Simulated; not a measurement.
The calculation's input:

```
crystal:
  lattice:
    - [5.6093997849, 0.0, 0.0]
    - [-2.8046998925, 4.8578827137, 0.0]
    - [0.0, 0.0, 13.7401672363]
  atoms:
    - { symbol: O, position: [0.0, 0.5, 1.0] }
    - { symbol: Ti, position: [0.3333333333, 0.6666666667, 0.0833333333] }
    - { symbol: Ti, position: [1.0, 1.0, 0.25] }
    - { symbol: Ti, position: [0.6666666667, 0.3333333333, 0.4166666667] }
    - { symbol: Pb, position: [0.0, 0.0, 0.0] }
    - { symbol: Pb, position: [0.6666666667, 0.3333333333, 0.1666666667] }
    - { symbol: Pb, position: [0.3333333333, 0.6666666667, 0.3333333333] }
    - { symbol: O, position: [0.5, 0.5, 0.0] }
    - { symbol: O, position: [0.8333333333, 0.1666666667, 0.3333333333] }
    - { symbol: O, position: [0.1666666667, 0.8333333333, 0.1666666667] }
    - { symbol: O, position: [0.5, 0.0, 0.0] }
    - { symbol: O, position: [0.1666666667, 0.3333333333, 0.1666666667] }
    - { symbol: O, position: [0.8333333333, 0.6666666667, 0.3333333333] }
    - { symbol: O, position: [0.6666666667, 0.8333333333, 0.1666666667] }
    - { symbol: O, position: [0.3333333333, 0.1666666667, 0.3333333333] }
    - { symbol: Ti, position: [0.3333333333, 0.6666666667, 0.9166666667] }
    - { symbol: Ti, position: [1.0, 1.0, 0.75] }
    - { symbol: Ti, position: [0.6666666667, 0.3333333333, 0.5833333333] }
    - { symbol: Pb, position: [0.6666666667, 0.3333333333, 0.8333333333] }
    - { symbol: Pb, position: [0.3333333333, 0.6666666667, 0.6666666667] }
    - { symbol: O, position: [0.8333333333, 0.1666666667, 0.6666666667] }
    - { symbol: O, position: [0.1666666667, 0.8333333333, 0.8333333333] }
    - { symbol: O, position: [0.1666666667, 0.3333333333, 0.8333333333] }
    - { symbol: O, position: [0.8333333333, 0.6666666667, 0.6666666667] }
    - { symbol: O, position: [0.0, 0.5, 0.5] }
    - { symbol: O, position: [0.6666666667, 0.8333333333, 0.8333333333] }
    - { symbol: O, position: [0.3333333333, 0.1666666667, 0.6666666667] }
    - { symbol: Pb, position: [0.0, 0.0, 0.5] }
    - { symbol: O, position: [0.5, 0.5, 0.5] }
    - { symbol: O, position: [0.5, 0.0, 0.5] }
basis:
  ecutwfc: 420
kpoints:
  mp_grid: { grid: [6, 6, 2] }
hamiltonian:
  xc: pbe
scf:
  occupations: { method: gaussian, width: 0.05 }
output:
  forces: true
  stress: true
  eigenvalues: true
  populations: true
  write_density: true
  write_potential: true
  elf: true
  volumetric_format: npy
relax:
  adjacent_minimum: "off"
  f_tol: 0.02
  max_steps: 60
  cell: { fix: [a, b, alpha, beta, gamma], stress_tol: 0.1 }
```

Launched as:

```sh
dft run input.yaml --threads 4 --pin off --max-ram 11264MiB --backend cpu --events-out ev --progress --plain --runs-dir out
```

The fields are those of the run's last geometry, not of the input's.

Computed pressure about 2 GPa in this cell; computed without spin polarisation.

Theory: DFT PBE, scalar-relativistic, plane waves, PAW.

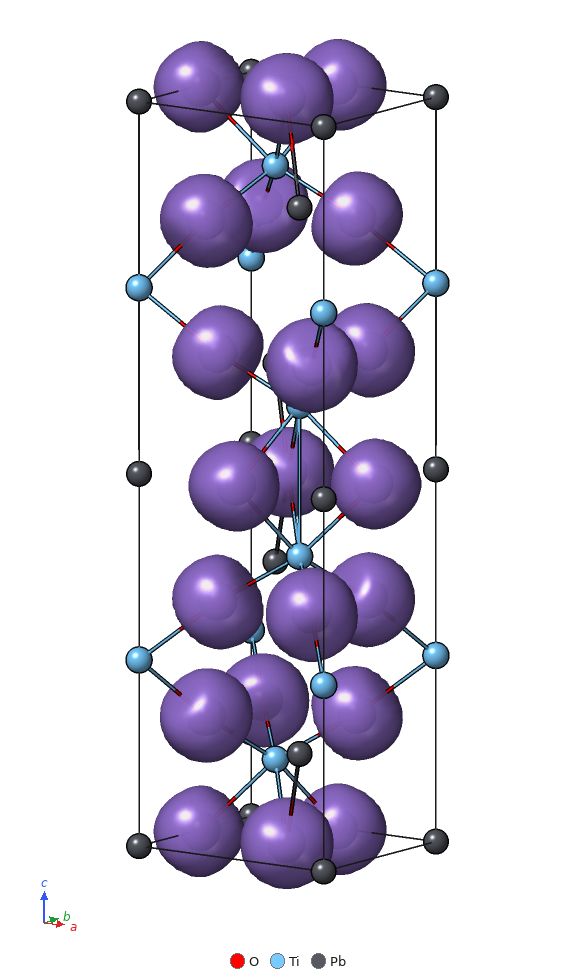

TiPbO3 (interface cell). Isosurface of the ELF at 0.7 (purple), seen slightly off an axis. Core shells and regions of very low density are left out. Sticks mark near contacts.

In a PAW calculation such maps are meaningful between the atoms, not at the nuclei.

**Identify the bonds, lone pairs and shells in this picture.**

The surface consists of 18 regions wrapped around O (the valence shell of each), counted in one cell of 30 atoms. Regions shared between cells count once. Along the contacts the grid gives the following. Ti–O (1.89 Å): the ELF peaks at about 0.80 in the valence shell of O, 0.6 Å from its nucleus, and is about 0.20 at the midpoint; no shared electron pair shows on this line. Pb–O (2.54 Å): the ELF is about 0.15 at the midpoint: no shared electron pair shows on this line.

**Does the calculation give a band gap?**

It is gapped, with a Kohn–Sham gap of 1.9 eV at the computed k-points (the band edges may lie off the mesh, which would make the gap smaller).

A run of the PBE cell relaxation behind this (30 atoms in its input) took 4.6 min (wall time) on 4 threads of Intel Xeon Platinum 8259CL (Skylake/Cascade Lake), with a peak memory of 2 GiB. The host was shared, so the time is rough. The program was a development build.
